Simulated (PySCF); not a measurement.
Single-point calculation, with input and output: Mo (part 1 of 2)

The run: single-point calculation of Mo (Im-3m, 1 atom in the cell). Method and program: Kohn-Sham DFT of a periodic cell in Gaussian orbitals, PBEsol, DZVP-MOLOPT-SR/GTH-PBE, no spin polarisation (PySCF 2.14.0).

The structure derives from a Materials Project entry. Its volume is 0.96 times that of the source entry. It belongs to a series of runs on one base structure; here: volume scaled by 0.96.

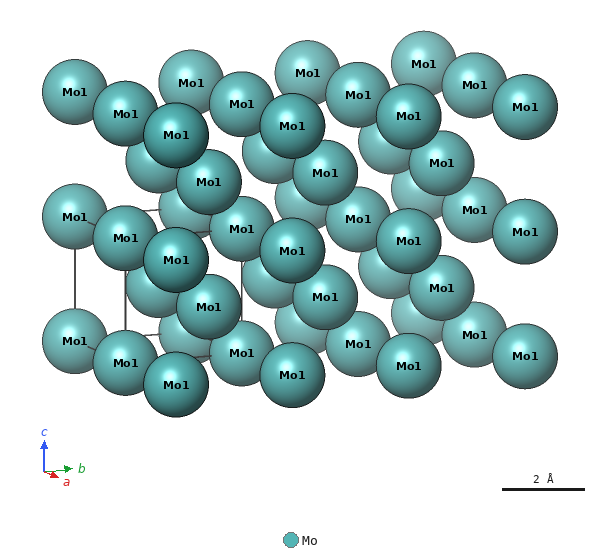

**Figure 1.** The input geometry (spheres-only view of the cell 2 times as large as that of the calculation, set on its symmetry axes, repeated 2 × 3 × 2, seen slightly off an axis; atoms are numbered from 1 in the order of the input). An atom can appear more than once, as a periodic image.

**Summary**

```tsv
quantity	value
outcome	converged
space group (tolerance 0.01 Å)	Im-3m (229)
electrons treated	14
free energy	−1854.6078 eV
total energy	−1854.6078 eV
Fermi energy	21.911 eV
gap on the k-point mesh	none (metallic)
hardware	4 threads of Intel Xeon (Sapphire Rapids), 32 GiB of memory available, shared host
```

Points of doubt noted for this run: coarse mesh. The k-point mesh is coarse for a cell of this size, so the results may not be converged.

**Input file**
```python
import json
import numpy as np
from pyscf.pbc import gto, scf, dft, df
from pyscf.pbc.tools import pyscf_ase
import spglib
from ase import Atoms
from ase.io import read

conv = read('Mo.cif')
a, x, z = spglib.find_primitive((conv.cell[:], conv.get_scaled_positions(), conv.numbers), symprec=1e-4)
atoms = Atoms(z, cell=a, scaled_positions=x, pbc=True)
cell = pyscf_ase.cell_from_ase(atoms)
cell.basis = 'DZVP-MOLOPT-SR-GTH-q14'
cell.pseudo = 'GTH-PBE-q14'
cell.ke_cutoff = 76  # hartree
cell.exp_to_discard = 0.02
cell.precision = 1e-08
cell.space_group_symmetry = True
cell.symmorphic = False
cell.max_memory = 5880  # MB
cell.verbose = 4
cell.build()

res = {}
kpts = cell.make_kpts([4, 4, 4], space_group_symmetry=True, time_reversal_symmetry=True)
cell.space_group_symmetry = False  # the mesh holds the operations; no search on the supercells of the integral code
mf = dft.KRKS(cell, kpts, xc='pbesol')
mf = mf.multigrid_numint()
mf = mf.smearing(sigma=0.00183747, method='fermi')  # hartree
mf.conv_tol = 1e-07
mf.max_cycle = 60

atoms.calc = pyscf_ase.PySCF(method=mf)
print('ASE energy = %.8f eV' % atoms.get_potential_energy())
mf = atoms.calc.method_scan
res.update(converged=bool(mf.converged), e_tot=mf.e_tot, nelec=cell.nelectron, nao=cell.nao, mesh=list(map(int, cell.mesh)), a=cell.lattice_vectors().tolist(), coords=cell.atom_coords().tolist(),
           mo_energy=[np.real(x).tolist() for x in mf.mo_energy], mo_occ=[np.real(x).tolist() for x in mf.mo_occ])
res.update(e_free=mf.e_free, e_zero=mf.e_zero)
res.update(kpts=kpts.kpts_scaled_ibz.tolist(), weights=kpts.weights_ibz.tolist())
res['parts'] = {k: float(np.real(v)) for k, v in mf.scf_summary.items() if np.isscalar(v)}
json.dump(res, open('results.json', 'w'))
if not mf.converged:
    raise SystemExit('SCF not converged')

print('levels (eV)')
for i, kp in enumerate(res['kpts'][:40]):
    print('k %7.4f %7.4f %7.4f  ' % tuple(kp), ' '.join('%.3f' % (x * 27.211386) for x in res['mo_energy'][i][:12]))

mf = mf.to_khf()  # unfold to the whole mesh
kpts = mf.kpts
# Mulliken populations
dm, s = np.asarray(mf.make_rdm1()), np.asarray(mf.get_ovlp())
sites = cell.aoslice_by_atom()[:, 2:]
tot = np.einsum('kij,kji->i', dm, s).real / len(kpts)
res['mulliken'] = [cell.atom_charge(i) - tot[a0:a1].sum() for i, (a0, a1) in enumerate(sites)]
print('Mulliken charges', np.round(res['mulliken'], 5))
res['done'] = True
json.dump(res, open('results.json', 'w'))
```

**File Mo.cif**
```
data_Mo
_cell_length_a 3.12480705
_cell_length_b 3.12480705
_cell_length_c 3.12480705
_cell_angle_alpha 90.00000000
_cell_angle_beta 90.00000000
_cell_angle_gamma 90.00000000
_space_group_name_H-M_alt 'Im-3m'
_space_group_name_Hall '-I 4 2 3'
_space_group_IT_number 229
loop_
_space_group_symop_operation_xyz
'x,y,z'
'-x,-y,-z'
'-y,x,z'
'y,-x,-z'
'-x,-y,z'
'x,y,-z'
'y,-x,z'
'-y,x,-z'
'x,-y,-z'
'-x,y,z'
'-y,-x,-z'
'y,x,z'
'-x,y,-z'
'x,-y,z'
'y,x,-z'
'-y,-x,z'
'z,x,y'
'-z,-x,-y'
'z,-y,x'
'-z,y,-x'
'z,-x,-y'
'-z,x,y'
'z,y,-x'
'-z,-y,x'
'-z,x,-y'
'z,-x,y'
'-z,-y,-x'
'z,y,x'
'-z,-x,y'
'z,x,-y'
'-z,y,x'
'z,-y,-x'
'y,z,x'
'-y,-z,-x'
'x,z,-y'
'-x,-z,y'
'-y,z,-x'
'y,-z,x'
'-x,z,y'
'x,-z,-y'
'-y,-z,x'
'y,z,-x'
'-x,-z,-y'
'x,z,y'
'y,-z,-x'
'-y,z,x'
'x,-z,y'
'-x,z,-y'
'x+1/2,y+1/2,z+1/2'
'-x+1/2,-y+1/2,-z+1/2'
'-y+1/2,x+1/2,z+1/2'
'y+1/2,-x+1/2,-z+1/2'
'-x+1/2,-y+1/2,z+1/2'
'x+1/2,y+1/2,-z+1/2'
'y+1/2,-x+1/2,z+1/2'
'-y+1/2,x+1/2,-z+1/2'
'x+1/2,-y+1/2,-z+1/2'
'-x+1/2,y+1/2,z+1/2'
'-y+1/2,-x+1/2,-z+1/2'
'y+1/2,x+1/2,z+1/2'
'-x+1/2,y+1/2,-z+1/2'
'x+1/2,-y+1/2,z+1/2'
'y+1/2,x+1/2,-z+1/2'
'-y+1/2,-x+1/2,z+1/2'
'z+1/2,x+1/2,y+1/2'
'-z+1/2,-x+1/2,-y+1/2'
'z+1/2,-y+1/2,x+1/2'
'-z+1/2,y+1/2,-x+1/2'
'z+1/2,-x+1/2,-y+1/2'
'-z+1/2,x+1/2,y+1/2'
'z+1/2,y+1/2,-x+1/2'
'-z+1/2,-y+1/2,x+1/2'
'-z+1/2,x+1/2,-y+1/2'
'z+1/2,-x+1/2,y+1/2'
'-z+1/2,-y+1/2,-x+1/2'
'z+1/2,y+1/2,x+1/2'
'-z+1/2,-x+1/2,y+1/2'
'z+1/2,x+1/2,-y+1/2'
'-z+1/2,y+1/2,x+1/2'
'z+1/2,-y+1/2,-x+1/2'
'y+1/2,z+1/2,x+1/2'
'-y+1/2,-z+1/2,-x+1/2'
'x+1/2,z+1/2,-y+1/2'
'-x+1/2,-z+1/2,y+1/2'
'-y+1/2,z+1/2,-x+1/2'
'y+1/2,-z+1/2,x+1/2'
'-x+1/2,z+1/2,y+1/2'
'x+1/2,-z+1/2,-y+1/2'
'-y+1/2,-z+1/2,x+1/2'
'y+1/2,z+1/2,-x+1/2'
'-x+1/2,-z+1/2,-y+1/2'
'x+1/2,z+1/2,y+1/2'
'y+1/2,-z+1/2,-x+1/2'
'-y+1/2,z+1/2,x+1/2'
'x+1/2,-z+1/2,y+1/2'
'-x+1/2,z+1/2,-y+1/2'
loop_
_atom_site_label
_atom_site_type_symbol
_atom_site_symmetry_multiplicity
_atom_site_Wyckoff_symbol
_atom_site_fract_x
_atom_site_fract_y
_atom_site_fract_z
_atom_site_occupancy
Mo1 Mo 2 a 0.0000000000 0.0000000000 0.0000000000 1
```

Launch command:
```bash
OMP_NUM_THREADS=4 python -u run.py > log
```

**Log**
```
Discarded 0 diffused primitive functions, 0 contracted functions

PySCF version 2.14.0

[INPUT] verbose = 4
[INPUT] num. atoms = 1
[INPUT] num. electrons = 14
[INPUT] charge = 0
[INPUT] spin (= nelec alpha-beta = 2S) = 0
[INPUT] symmetry False subgroup None
[INPUT] Mole.unit = angstrom
[INPUT] Symbol           X                Y                Z      unit          X                Y                Z       unit  Magmom
[INPUT]  1 Mo     0.000000000000   0.000000000000   0.000000000000 AA    0.000000000000   0.000000000000   0.000000000000 Bohr   0.0

nuclear repulsion = -60.3967985339703
number of shells = 4
number of NR pGTOs = 112
number of NR cGTOs = 26
basis = DZVP-MOLOPT-SR-GTH-q14
ecp = {}
lattice vectors  a1 [-2.952514758, 2.952514758, 2.952514758]
                 a2 [2.952514758, -2.952514758, 2.952514758]
                 a3 [2.952514758, 2.952514758, -2.952514758]
dimension = 3
low_dim_ft_type = None
Cell volume = 102.952
exp_to_discard = 0.02
rcut = 35.275174837634495 (nimgs = [9 9 9])
precision = 1e-08
pseudo = GTH-PBE-q14
ke_cutoff = 76
    = [23 23 23] mesh (12167 PWs)
[Cell] Point group symbol:  m-3m
time reversal: False
k-points in IBZ                         weights
  0:  0.000000,  0.000000,  0.000000    1/64
  1:  0.500000,  0.500000, -0.000000    6/64
  2:  0.500000,  0.500000,  0.500000    1/64
  3:  0.750000,  0.250000, -0.000000    12/64
  4:  0.750000,  0.500000,  0.500000    12/64
  5:  0.750000,  0.750000,  0.250000    6/64
  6:  0.750000,  0.750000,  0.500000    24/64
  7:  0.750000,  0.750000,  0.750000    2/64
Create scanner for <class 'pyscf.pbc.scf.smearing.SmearingKsymAdaptedKRKS'>
Set new lattice vectors
[[-1.56240352  1.56240352  1.56240352]
 [ 1.56240352 -1.56240352  1.56240352]
 [ 1.56240352  1.56240352 -1.56240352]]
New geometry
   1 Mo     0.000000000000   0.000000000000   0.000000000000 AA    0.000000000000   0.000000000000   0.000000000000 Bohr
Discarded 0 diffused primitive functions, 0 contracted functions
time reversal: False
k-points in IBZ                         weights
  0:  0.000000,  0.000000,  0.000000    1/64
  1:  0.000000,  0.000000,  0.250000    1/64
  2:  0.000000,  0.000000,  0.500000    1/64
  3:  0.000000,  0.000000,  0.750000    1/64
  4:  0.000000,  0.250000,  0.000000    1/64
  5:  0.000000,  0.250000,  0.250000    1/64
  6:  0.000000,  0.250000,  0.500000    1/64
  7:  0.000000,  0.250000,  0.750000    1/64
  8:  0.000000,  0.500000,  0.000000    1/64
  9: -0.000000,  0.500000,  0.250000    1/64
 10:  0.000000,  0.500000,  0.500000    1/64
 11:  0.000000,  0.500000,  0.750000    1/64
 12: -0.000000,  0.750000,  0.000000    1/64
 13:  0.000000,  0.750000,  0.250000    1/64
 14: -0.000000,  0.750000,  0.500000    1/64
 15:  0.000000,  0.750000,  0.750000    1/64
 16:  0.250000, -0.000000, -0.000000    1/64
 17:  0.250000, -0.000000,  0.250000    1/64
 18:  0.250000,  0.000000,  0.500000    1/64
 19:  0.250000,  0.000000,  0.750000    1/64
 20:  0.250000,  0.250000, -0.000000    1/64
 21:  0.250000,  0.250000,  0.250000    1/64
 22:  0.250000,  0.250000,  0.500000    1/64
 23:  0.250000,  0.250000,  0.750000    1/64
 24:  0.250000,  0.500000,  0.000000    1/64
 25:  0.250000,  0.500000,  0.250000    1/64
 26:  0.250000,  0.500000,  0.500000    1/64
 27:  0.250000,  0.500000,  0.750000    1/64
 28:  0.250000,  0.750000,  0.000000    1/64
 29:  0.250000,  0.750000,  0.250000    1/64
 30:  0.250000,  0.750000,  0.500000    1/64
 31:  0.250000,  0.750000,  0.750000    1/64
 32:  0.500000, -0.000000, -0.000000    1/64
 33:  0.500000, -0.000000,  0.250000    1/64
 34:  0.500000, -0.000000,  0.500000    1/64
 35:  0.500000,  0.000000,  0.750000    1/64
 36:  0.500000,  0.250000, -0.000000    1/64
 37:  0.500000,  0.250000,  0.250000    1/64
 38:  0.500000,  0.250000,  0.500000    1/64
 39:  0.500000,  0.250000,  0.750000    1/64
 40:  0.500000,  0.500000, -0.000000    1/64
 41:  0.500000,  0.500000,  0.250000    1/64
 42:  0.500000,  0.500000,  0.500000    1/64
 43:  0.500000,  0.500000,  0.750000    1/64
 44:  0.500000,  0.750000, -0.000000    1/64
 45:  0.500000,  0.750000,  0.250000    1/64
 46:  0.500000,  0.750000,  0.500000    1/64
 47:  0.500000,  0.750000,  0.750000    1/64
 48:  0.750000, -0.000000, -0.000000    1/64
 49:  0.750000, -0.000000,  0.250000    1/64
 50:  0.750000, -0.000000,  0.500000    1/64
 51:  0.750000,  0.000000,  0.750000    1/64
 52:  0.750000,  0.250000, -0.000000    1/64
 53:  0.750000,  0.250000,  0.250000    1/64
 54:  0.750000,  0.250000,  0.500000    1/64
 55:  0.750000,  0.250000,  0.750000    1/64
 56:  0.750000,  0.500000, -0.000000    1/64
 57:  0.750000,  0.500000,  0.250000    1/64
 58:  0.750000,  0.500000,  0.500000    1/64
 59:  0.750000,  0.500000,  0.750000    1/64
 60:  0.750000,  0.750000,  0.000000    1/64
 61:  0.750000,  0.750000,  0.250000    1/64
 62:  0.750000,  0.750000,  0.500000    1/64
 63:  0.750000,  0.750000,  0.750000    1/64
time reversal: False
```
